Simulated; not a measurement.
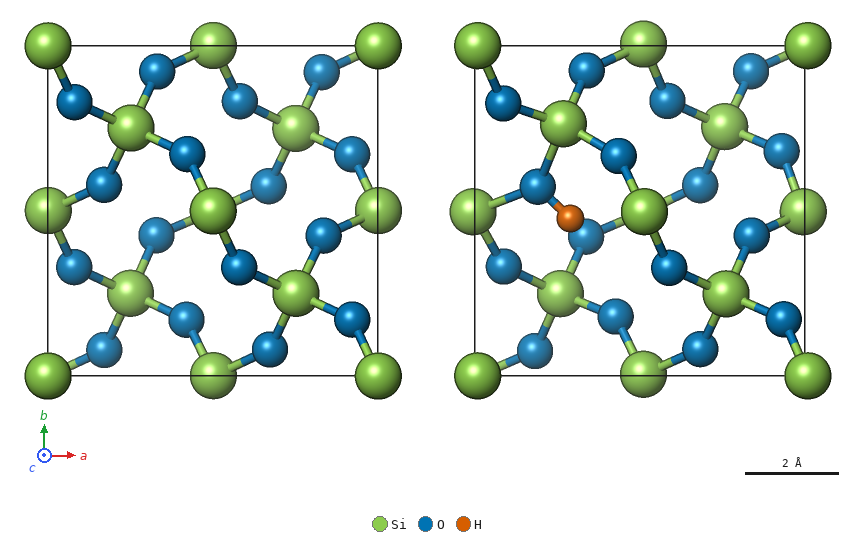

Two geometries of a defect cell of composition Si8HO16 (cell charge +1), drawn at one scale. One is the start of a relaxation, the other its converged end. A ball-and-stick model of the cell of the calculation (origin shifted), seen along the c axis.

Theory: DFT PBE, scalar-relativistic, plane waves, PAW. Settings: plane-wave cutoff 420 eV; k-point mesh 2 × 2 × 2; occupations gaussian; smearing width 0.02 eV; mesh shifted by (0.5, 0.5, 0.5); no spin polarisation; atoms relaxed in a fixed cell; force threshold 0.03 eV/Å; at most 40 steps.

Question: Which one is relaxed?

Answer: The right one is the relaxed one. Atoms near the defect were shaken at random by about 0.05 Å in each direction, so part of the fall in energy undoes that. The energy falls by 4.443 eV per cell of the calculation in 14 geometry steps. Largest force component: 1.5 eV/Å at the start, 0.024 eV/Å at the end. The atom that moves furthest is the H atom (1.73 Å roughly along [−2 0 1]). Largest moves by element: H 1.73 Å, O 0.16 Å, Si 0.15 Å. The lattice vectors keep their values. Among the contacts that change: H–O 2.587 → 0.981 Å, O–Si 1.619 → 1.783 Å, O–Si 1.656 → 1.623 Å, O–Si 1.625 → 1.600 Å. New bonds form, among them: H–O (2.59 → 0.98 Å). Among the angles between lasting bonds that change: O–Si–O 108.8° → 101.1°, Si–O–Si 147.0° → 140.5°, O–Si–O 110.9° → 116.9°. Cost: 53 s on 8 threads of Arm Neoverse V1, with other jobs on the host, peak memory 0.92 GiB.

Limits of the set-up: the periodic images lie only 7.1 Å apart, so the values are limited by the cell's size; the cell is charged, on a uniform background, and energies carry no finite-size correction.
